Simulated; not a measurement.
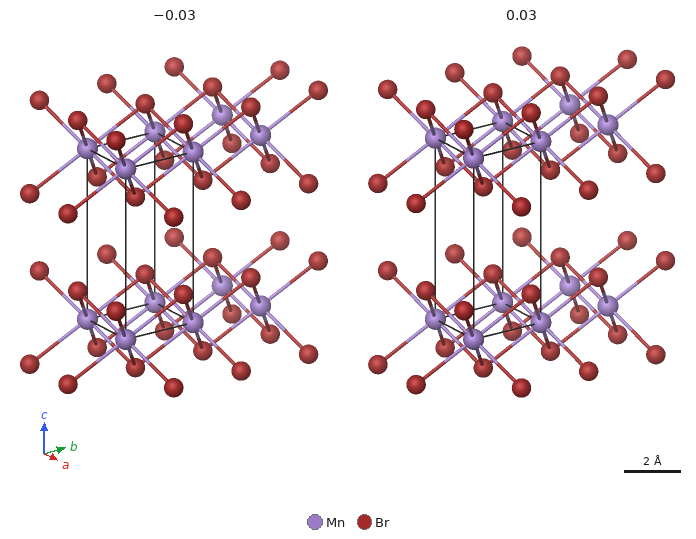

Crystalline MnBr2 (set up in P-3m1), under uniaxial strain along c (a, b and atoms relaxed), with energies (extrapolated to zero smearing) counted from the relaxed crystal, which is the row at zero. The picture shows the first and the last member. Style: ball-and-stick. Shown: the cell of the calculation, repeated 1 × 2 × 1 with one cell outlined, slightly off an axis.

Computed with an electronic-structure code: DFT r2SCAN, scalar-relativistic, plane waves, PAW. (plane-wave cutoff 500 eV; k-point mesh 6 × 6 × 4; occupations gaussian; smearing width 0.02 eV; collinear spin; force threshold 0.008 eV/Å)

```json
{"strain": "−0.03", "energy (meV/atom)": "1.24", "a (Å)": "3.878", "c (Å)": "6.310"}
{"strain": "−0.02", "energy (meV/atom)": "0.56", "a (Å)": "3.876", "c (Å)": "6.375"}
{"strain": "−0.01", "energy (meV/atom)": "0.16", "a (Å)": "3.873", "c (Å)": "6.440"}
{"strain": "0.0", "energy (meV/atom)": "0.00", "a (Å)": "3.870", "c (Å)": "6.505"}
{"strain": "0.01", "energy (meV/atom)": "?", "a (Å)": "?", "c (Å)": "?"}
{"strain": "0.02", "energy (meV/atom)": "0.24", "a (Å)": "3.866", "c (Å)": "6.636"}
{"strain": "0.03", "energy (meV/atom)": "0.56", "a (Å)": "3.866", "c (Å)": "6.701"}
```

Estimate the missing row from the others, and compare with the calculation.

A parabola through three neighbouring rows (0.0, 0.02, 0.03) gives, with Lagrange weights, (0.3333)(0.00) + (1.0000)(0.24) + (−0.3333)(0.56) = 0.05 meV/atom. The calculation gives 0.04 meV/atom (a = 3.868 Å, c = 6.570 Å). The estimate is 0.01 meV/atom too high.

The whole series:

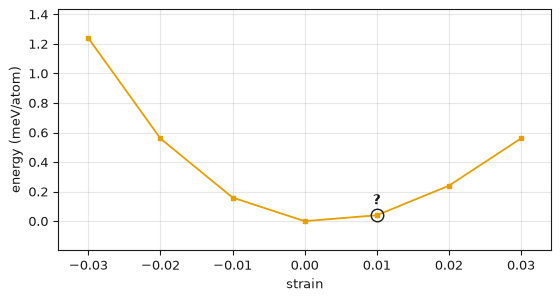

The cells carry a magnetic moment (4.7 to 4.7 μB per cell, summed over the sites, first to last member); only the order that this cell allows was tried.

Whether another phase lies lower wasn't checked.

Limits of the set-up: without a dispersion correction the spacing of layers or molecules that only dispersion holds together is unreliable.

Wall-clock times with 3 atoms in the input, where recorded: r2SCAN single point, 20 s on one thread of Arm Neoverse V2; r2SCAN cell relaxation (6 runs), 1.8 to 2.9 min each on one thread of Intel Xeon Platinum 8259CL (Skylake/Cascade Lake). Launch command: `dft run input.yaml --threads 1 --pin off --max-ram 2560MiB --backend cpu --events-out ev --progress --plain --runs-dir out`. The times give a sense of scale, and aren't a controlled comparison. The hosts were shared, and the program was a development build.
